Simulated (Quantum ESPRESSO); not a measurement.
## A series of single points on MoS$_{2}$

System: MoS$_{2}$ (P6₃/mmc, 6 atoms in the cell).
Method: Kohn-Sham DFT of a periodic cell, PBEsol, GBRV 1.5 PBEsol, no spin polarisation (Quantum ESPRESSO 7.5).

The 7 runs differ only in the geometry, by an even scaling of the cell at fixed fractional positions. The structure derives from an entry of the Crystallography Open Database.

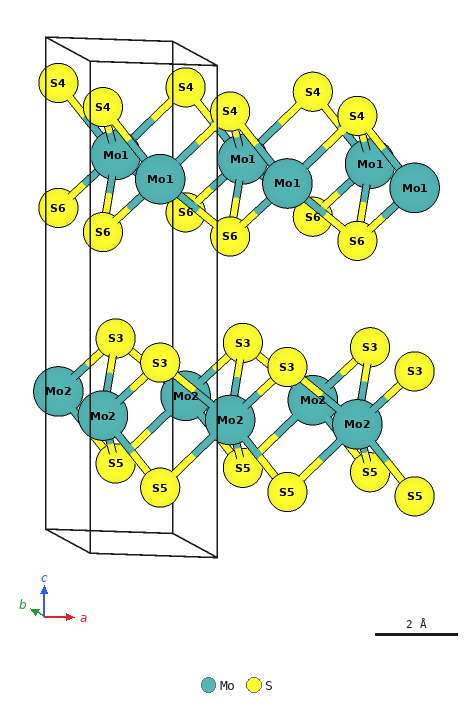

Figure 1. The structure of run 4 (ball-and-stick view of the cell of the calculation, repeated 3 × 2 × 1, seen slightly off an axis; atoms are numbered from 1 in the order of the input). An atom can appear more than once, as a periodic image.

### Input of run 4
```
&CONTROL
  calculation = 'scf'
  prefix = 'pwscf'
  outdir = './tmp'
  pseudo_dir = './pseudo'
  tprnfor = .true.
  tstress = .true.
  disk_io = 'low'
/
&SYSTEM
  ibrav = 0
  celldm(1) = 8
  nat = 6
  ntyp = 2
  ecutwfc = 45
  ecutrho = 360
  nbnd = 36
  occupations = 'smearing'
  smearing = 'fd'
  degauss = 0.00367493
/
&ELECTRONS
  conv_thr = 1.2d-09
  electron_maxstep = 120
  mixing_beta = 0.5
/
ATOMIC_SPECIES
Mo    95.9500 mo_pbesol_v1.uspp.F.UPF
S     32.0600 s_pbesol_v1.4.uspp.F.UPF
CELL_PARAMETERS alat
  0.7485677611174   0.0000000000000   0.0000000000000
 -0.3742838805587   0.6482786975834   0.0000000000000
  0.0000000000000   0.0000000000000   2.9111230949860
ATOMIC_POSITIONS crystal
Mo     0.6666666667    0.3333333333    0.7500000000
Mo     0.3333333333    0.6666666667    0.2500000000
S      0.6666666667    0.3333333333    0.3770000000
S      0.3333333333    0.6666666667    0.8770000000
S      0.6666666667    0.3333333333    0.1230000000
S      0.3333333333    0.6666666667    0.6230000000
K_POINTS automatic
10 10 3 0 0 0
```

### File pp_density.in of run 4
```
&INPUTPP
  prefix = 'pwscf'
  outdir = './tmp'
  filplot = 'density.dat'
  plot_num = 0
/
&PLOT
  nfile = 1
  filepp(1) = 'density.dat'
  iflag = 3
  output_format = 6
  fileout = 'density.cube'
/
```

### File pp_potential.in of run 4
```
&INPUTPP
  prefix = 'pwscf'
  outdir = './tmp'
  filplot = 'potential.dat'
  plot_num = 11
/
&PLOT
  nfile = 1
  filepp(1) = 'potential.dat'
  iflag = 3
  output_format = 6
  fileout = 'potential.cube'
/
```

Command:
```bash
OMP_NUM_THREADS=1 mpirun -n 2 pw.x -nk 2 -in pw.in > pw.out
OMP_NUM_THREADS=1 mpirun -n 1 pp.x -in pp_density.in > pp_density.out
OMP_NUM_THREADS=1 mpirun -n 1 pp.x -in pp_potential.in > pp_potential.out
```

Lattice vectors (Å) and fractional positions of run 4:
```
   3.169000    0.000000    0.000000
  -1.584500    2.744435    0.000000
   0.000000    0.000000   12.324000
Mo  0.666667  0.333333  0.750000
Mo  0.333333  0.666667  0.250000
S   0.666667  0.333333  0.377000
S   0.333333  0.666667  0.877000
S   0.666667  0.333333  0.123000
S   0.333333  0.666667  0.623000
```

Run 6 has the same physical settings and fractional positions; its lattice vectors (Å) are:
```
   3.210702    0.000000    0.000000
  -1.605351    2.780550    0.000000
   0.000000    0.000000   12.486176
```

### Results, with one run withheld

| run | volume per atom (Å³) | free energy per atom, from the lowest run given (meV) | pressure (GPa) | gap on the mesh (eV) |
| --- | --- | --- | --- | --- |
| 1 | 16.792 | 14.95 | 6.91 | 0.81 |
| 2 | 17.149 | 3.49 | 3.13 | 0.84 |
| 3 | 17.507 | 0.00 | −0.25 | 0.86 |
| 4 | 17.864 | 3.67 | −3.28 | 0.88 |
| 5 | 18.221 | 13.74 | −5.99 | 0.90 |
| 6 | 18.578 | ? | ? | ? |
| 7 | 18.936 | 50.48 | −10.59 | 0.93 |

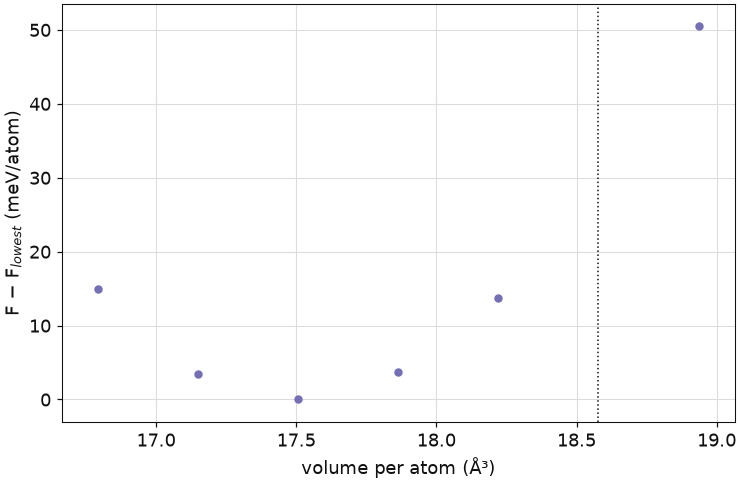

Figure 2. Free energy per atom of the runs given; the dotted line marks run 6.

Estimate the energy of run 6 from the others.

A cubic polynomial in V^(−2/3) (the Birch–Murnaghan form), fitted to the 6 runs given, misses them by under 0.01 meV per atom. With x = V^(−2/3) − 0.14712 Å⁻², it reads F = 1.3984 − 2214 x + 8.7314e+05 x² + 1.3115e+06 x³ (meV per atom). At run 6 it gives 29.52 meV per atom, and the run itself gives 29.54. The slope of the fit gives a pressure −dF/dV of −8.27 GPa there, and the run prints −8.42 GPa. The two needn't agree exactly: the fit is approximate, and the printed stress carries an error of its own. The fit has its minimum at 17.495 Å³ per atom, where V d²F/dV² gives 157 GPa. Cell shape and fractional positions are held, so this is the stiffness under even scaling; the relaxed bulk modulus wasn't computed and can be far lower in a crystal of layers, chains or molecules like this one. The gap on the mesh goes, without turning, from 0.81 eV in run 1 to 0.93 eV in run 7; run 6 has 0.92 eV. These are gaps of this functional on this mesh, which can miss the band edges; they aren't the measured gap.

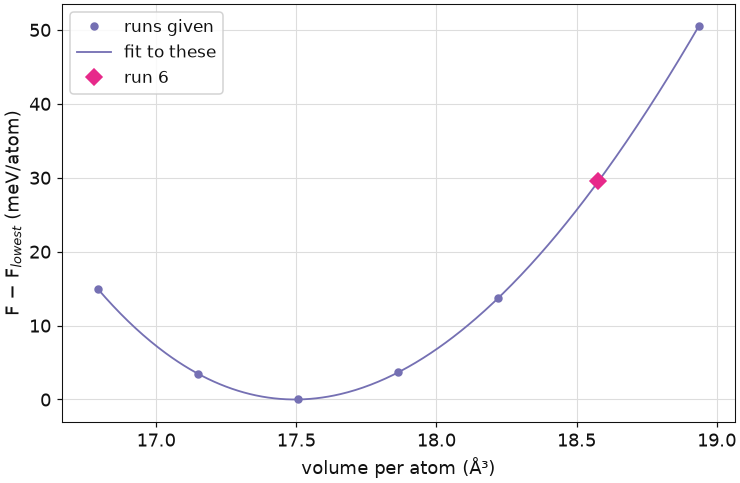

Figure 3. The fit and the withheld run.

### Some lines of the output (run 6)
```
[...]
     total energy              =    -375.09561576 Ry
     total energy              =    -375.09731426 Ry
     total energy              =    -375.12818748 Ry
     total energy              =    -375.13833165 Ry
     total energy              =    -375.13855324 Ry
     total energy              =    -375.13858527 Ry
     total energy              =    -375.13859075 Ry
     total energy              =    -375.13859080 Ry
     total energy              =    -375.13859081 Ry
     the Fermi energy is    10.6374 ev
!    total energy              =    -375.13859081 Ry
     The total energy is F=E-TS. E is the sum of the following terms:
     Computing stress (Cartesian axis) and pressure
          total   stress  (Ry/bohr**3)                   (kbar)     P=      -84.21
```

Time and hardware: 7 timed runs behind this (PBEsol single point; inputs of 6 atoms) needed 40 to 86 s of wall time each (median 52 s), on 2 MPI ranks of Arm Neoverse V1 or Intel Xeon Platinum 8175M (Skylake/Cascade Lake). The hosts were shared, so the times are rough.
